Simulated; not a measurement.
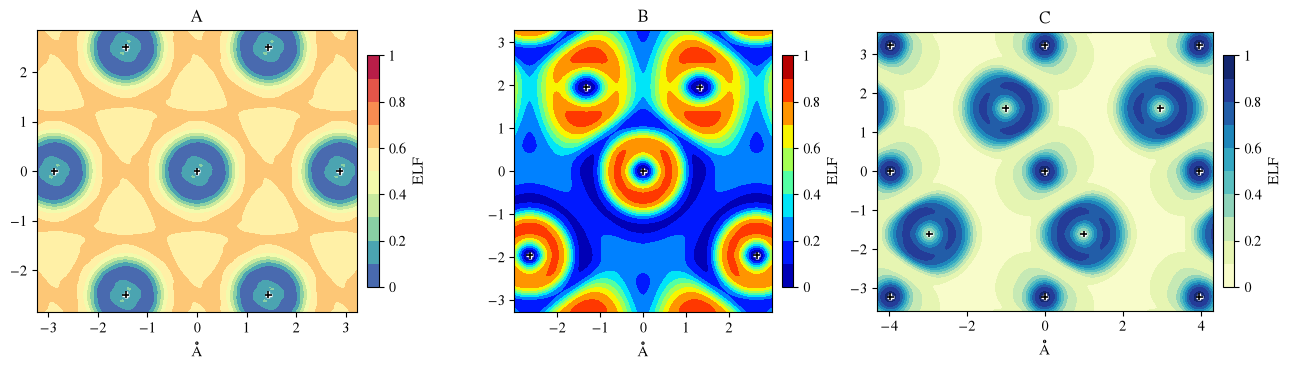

The ELF of 3 systems, each on a plane through atoms (crosses mark nuclei in the plane).

Theory: Kohn-Sham DFT of a periodic cell, r2SCAN, built-in PAW.

System 1: CuO, the (101̄) plane of the conventional cell. Space group C2/c; a cell that goes back to a database of computed crystals (as listed there, or changed since), not necessarily the ambient phase; computed pressure about 12 GPa in this cell.

System 2: ZrC, the (110) plane of the conventional cell. Space group P6₃/mmc; a cell that goes back to a database of computed crystals (as listed there, or changed since), not necessarily the ambient phase; computed pressure about −2 GPa in this cell.

```xyz
4
Lattice="3.3915 0.0000 0.0000 -1.6957 2.9371 0.0000 0.0000 0.0000 5.2901" Properties=species:S:1:pos:R:3 pbc="T T T"
Zr    1.6958    0.9790    3.9675
Zr    0.0000    1.9581    1.3225
C     0.0000    0.0000    2.6450
C     0.0000    0.0000    0.0000
```

System 3: Al, the (001) plane of the conventional cell. Space group P6₃/mmc; a cell that goes back to a database of computed crystals (as listed there, or changed since), not necessarily the ambient phase; computed pressure about −4 GPa in this cell.

Question: Match each panel to its system.

Answer: Panel A is system 3, Al: the plane holds Al. Al–Al (2.88 Å): the ELF peaks at about 0.65 between the atoms. Panel B is system 2, ZrC: the plane holds Zr and C. Zr–C (2.36 Å): the ELF peaks at about 0.80 in the valence shell of C, 0.7 Å from its nucleus, and is about 0.20 at the midpoint: no shared electron pair shows on this line. Panel C is system 1, CuO: the plane holds Cu and O. Cu–O (1.90 Å): the ELF peaks at about 0.85 in the valence shell of O, 0.6 Å from its nucleus, and is about 0.20 at the midpoint: no shared electron pair shows on this line.

Time and hardware: 3 timed runs behind this (r2SCAN single point; inputs of 4 atoms) needed 2 to 21 s of wall time each, on 2 threads of Arm Neoverse V1 or Intel Xeon 6975P-C (Granite Rapids). Launch command: `dft run input.yaml --threads 2 --pin off --max-ram 5632MiB --backend cpu --events-out ev --progress --plain --runs-dir out`. The hosts were shared, so the times are rough. The program was a development build.
